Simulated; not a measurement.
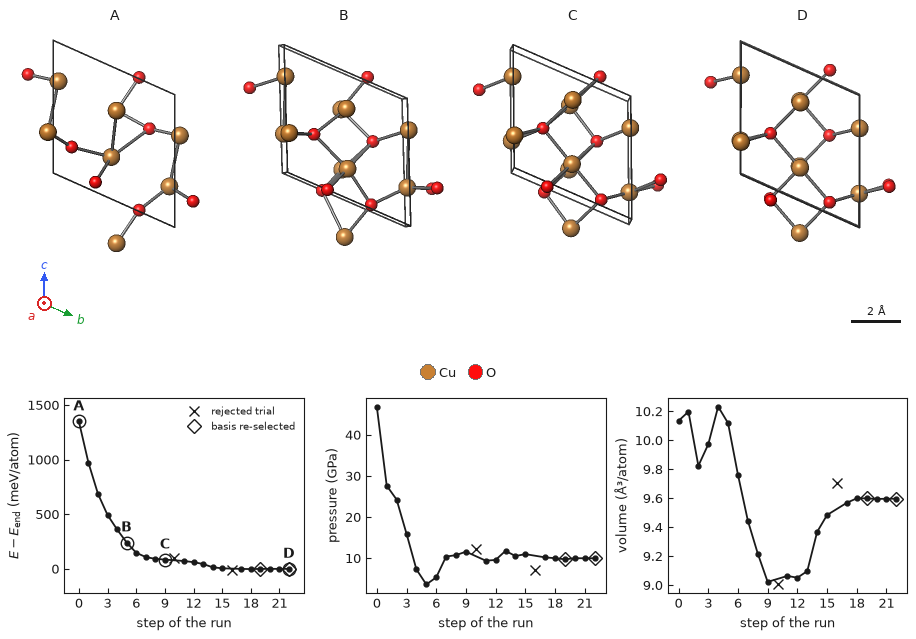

Frames of a relaxation of a crystal of CuO (set up in P1), marked on the history of the run. The picture is a ball-and-stick view of the cell of the calculation, seen along the a axis.

The run lets cell and atoms move, from this start: a zone-boundary wave of random shape, sigma 0.4 A.

Method: Kohn-Sham DFT of a periodic cell, PBEsol, built-in PAW.

Input
```yaml
crystal:
  lattice:
    - [2.34185, -1.7113, 0.0]
    - [-1.49182, -1.7113, -5.05787]
    - [2.34185, 5.1339, 0.0]
  atoms:
    - { symbol: Cu, position: [0.32132716, 0.95657656, 0.29054178] }
    - { symbol: Cu, position: [0.67867284, 0.04342344, 0.70945822] }
    - { symbol: Cu, position: [0.3225567, 0.52186451, 0.68364633] }
    - { symbol: Cu, position: [0.6774433, 0.47813549, 0.31635367] }
    - { symbol: O, position: [0.41767164, 0.70732048, 0.00989985] }
    - { symbol: O, position: [0.41392836, 0.79267952, 0.65850015] }
    - { symbol: O, position: [0.22493959, 0.34816805, 0.07342398] }
    - { symbol: O, position: [0.94346041, 0.15183195, 0.25817602] }
hamiltonian:
  xc: pbesol
  pseudopotentials: { kind: paw }
kpoints:
  mp_grid: { grid: [9, 5, 5] }
scf:
  occupations: { method: fermi_dirac, width: 0.05 }
output:
  forces: true
  stress: true
  eigenvalues: true
relax:
  f_tol: 0.01
  max_steps: 40
  cell: { stress_tol: 0.05, p_target: 10.0 }
```

Command:
```bash
dft run input.yaml --threads 4 --pin off --max-ram 11264MiB --backend cpu --events-out ev --progress --plain --runs-dir out
```

What happens along the run?

Answer. The energy falls by 1350 meV per atom in 18 accepted moves (22 points after the start). With the target pressure of 10 GPa, the enthalpy E + pV changes by −1384 meV per atom. Largest force component: 14 eV/Å at the start, 0.0056 eV/Å at the end. Pressure: 46.87 GPa at the start and 10.00 GPa at the end. The line search rejected the trial steps at points 10, 16 of the run, counted from 0. At 2 points the geometry stayed and the basis and grid were re-selected for the new cell (energy shift of 1.8 meV per atom at most each time). The atom that moves furthest relative to the cell is an O atom (0.99 Å along [2 −2 −3]). By element the largest moves are O 0.99 Å, Cu 0.52 Å. The volume changes by −5.3 %, with a 2.900 → 2.830 Å (−2.4 %), b 5.544 → 5.422 Å (−2.2 %), c 5.643 → 5.640 Å (−0.1 %), β 101.6° → 104.0°, γ 92.0° → 90.1°. Near-neighbour distances that change, for instance: Cu–Cu 2.428 → 3.447 Å, Cu–O 2.782 → 1.893 Å, Cu–O 2.764 → 1.930 Å, Cu–O 2.707 → 1.893 Å. New near contacts form, among them: Cu–O (2.47 → 1.93 Å), Cu–O (2.54 → 1.89 Å), Cu–O (2.59 → 1.89 Å), Cu–O (2.60 → 1.93 Å). Bond angles that change, for instance: O–Cu–O 119.0° → 180.0°, Cu–O–Cu 158.9° → 107.8°, Cu–O–Cu 156.3° → 106.2°. Within 0.06 Å the space group is P1 at the start and C2/c at the end; at a tighter tolerance it can be lower. Energy changes below include the shifts from bases selected anew. From step 0 to 5: an O atom moves most (0.76 Å), volume −0.2 %, energy −1109 meV per atom. From step 5 to 9: an O atom moves most (0.52 Å), volume −10.8 %, energy −157 meV per atom. From step 9 to 22: O atoms move most (0.49 Å), volume +6.4 %, energy −85.0 meV per atom.

```json
{"step": "0", "E − E(0), meV/atom": "0.00", "largest force component, eV/Å": "13.8292", "pressure, GPa": "46.87", "volume, Å³/atom": "10.135", "note": ""}
{"step": "1", "E − E(0), meV/atom": "-377.68", "largest force component, eV/Å": "7.3462", "pressure, GPa": "27.65", "volume, Å³/atom": "10.198", "note": ""}
{"step": "2", "E − E(0), meV/atom": "-663.02", "largest force component, eV/Å": "3.5646", "pressure, GPa": "24.27", "volume, Å³/atom": "9.824", "note": ""}
{"step": "3", "E − E(0), meV/atom": "-856.63", "largest force component, eV/Å": "1.4884", "pressure, GPa": "15.98", "volume, Å³/atom": "9.973", "note": ""}
{"step": "4", "E − E(0), meV/atom": "-988.96", "largest force component, eV/Å": "1.5001", "pressure, GPa": "7.29", "volume, Å³/atom": "10.233", "note": ""}
{"step": "5", "E − E(0), meV/atom": "-1108.57", "largest force component, eV/Å": "1.5336", "pressure, GPa": "3.63", "volume, Å³/atom": "10.119", "note": ""}
{"step": "6", "E − E(0), meV/atom": "-1202.49", "largest force component, eV/Å": "1.0515", "pressure, GPa": "5.35", "volume, Å³/atom": "9.762", "note": ""}
{"step": "7", "E − E(0), meV/atom": "-1241.73", "largest force component, eV/Å": "0.7315", "pressure, GPa": "10.41", "volume, Å³/atom": "9.445", "note": ""}
{"step": "8", "E − E(0), meV/atom": "-1258.37", "largest force component, eV/Å": "0.2772", "pressure, GPa": "10.76", "volume, Å³/atom": "9.219", "note": ""}
{"step": "9", "E − E(0), meV/atom": "-1265.10", "largest force component, eV/Å": "0.2466", "pressure, GPa": "11.60", "volume, Å³/atom": "9.023", "note": ""}
{"step": "10", "E − E(0), meV/atom": "-1250.04", "largest force component, eV/Å": "2.2272", "pressure, GPa": "12.23", "volume, Å³/atom": "9.005", "note": "rejected"}
{"step": "11", "E − E(0), meV/atom": "-1278.05", "largest force component, eV/Å": "0.3609", "pressure, GPa": "9.42", "volume, Å³/atom": "9.064", "note": ""}
{"step": "12", "E − E(0), meV/atom": "-1288.46", "largest force component, eV/Å": "0.3738", "pressure, GPa": "9.59", "volume, Å³/atom": "9.052", "note": ""}
{"step": "13", "E − E(0), meV/atom": "-1305.27", "largest force component, eV/Å": "0.3519", "pressure, GPa": "11.80", "volume, Å³/atom": "9.097", "note": ""}
{"step": "14", "E − E(0), meV/atom": "-1335.32", "largest force component, eV/Å": "0.0792", "pressure, GPa": "10.54", "volume, Å³/atom": "9.368", "note": ""}
{"step": "15", "E − E(0), meV/atom": "-1344.86", "largest force component, eV/Å": "0.0176", "pressure, GPa": "11.00", "volume, Å³/atom": "9.484", "note": ""}
{"step": "16", "E − E(0), meV/atom": "-1356.92", "largest force component, eV/Å": "0.1468", "pressure, GPa": "7.14", "volume, Å³/atom": "9.709", "note": "rejected"}
{"step": "17", "E − E(0), meV/atom": "-1350.21", "largest force component, eV/Å": "0.0037", "pressure, GPa": "10.21", "volume, Å³/atom": "9.569", "note": ""}
{"step": "18", "E − E(0), meV/atom": "-1352.03", "largest force component, eV/Å": "0.0018", "pressure, GPa": "10.02", "volume, Å³/atom": "9.600", "note": ""}
{"step": "19", "E − E(0), meV/atom": "-1350.20", "largest force component, eV/Å": "0.0027", "pressure, GPa": "9.75", "volume, Å³/atom": "9.600", "note": "same geometry, new basis"}
{"step": "20", "E − E(0), meV/atom": "-1349.97", "largest force component, eV/Å": "0.0045", "pressure, GPa": "10.01", "volume, Å³/atom": "9.595", "note": ""}
{"step": "21", "E − E(0), meV/atom": "-1350.07", "largest force component, eV/Å": "0.0055", "pressure, GPa": "10.00", "volume, Å³/atom": "9.597", "note": ""}
{"step": "22", "E − E(0), meV/atom": "-1350.08", "largest force component, eV/Å": "0.0056", "pressure, GPa": "10.00", "volume, Å³/atom": "9.597", "note": "same geometry, new basis"}
```

Limits of the set-up: an element that often carries a moment was run without spin polarisation.

Run time: the PBEsol cell relaxation behind this (8 atoms in its input) took 8.1 min of wall time on 4 threads of Arm Neoverse V1, with a peak memory of 0.72 GiB. The host was shared, so the time is rough. The program was a development build.
